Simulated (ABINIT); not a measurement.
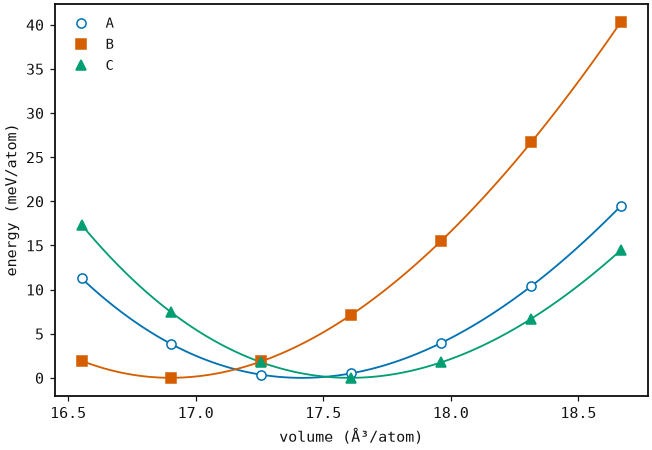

The picture above shows the energy against volume, with one curve for each functional, for MgS (space group Fm-3m). The labels are replaced by letters. In alphabetical order the cases are: LDA; PBEsol; r2SCAN.

Calculation (ABINIT 10.8.3): plane-wave DFT, no spin polarisation; energies at scaled volumes of the given cell, shape and fractions fixed, counted from the fit's minimum, third-order Birch-Murnaghan fit. All runs: no spin polarisation.

```csv
setting,value
occupations,Fermi–Dirac
smearing width,0.05 eV
```

Q: Which letter stands for which functional?

A: A: PBEsol; B: LDA; C: r2SCAN.

Limits of the calculation: pressures at fixed basis lie under the slope of the energies.

Run times: 3 timed runs behind this (inputs of 2 atoms) took 39 s to 4 min of wall time each, on 1 to 4 threads or MPI ranks of Arm Neoverse V2 or Intel Xeon 6975P-C (Granite Rapids). The hosts were shared with other jobs, which can slow a run.
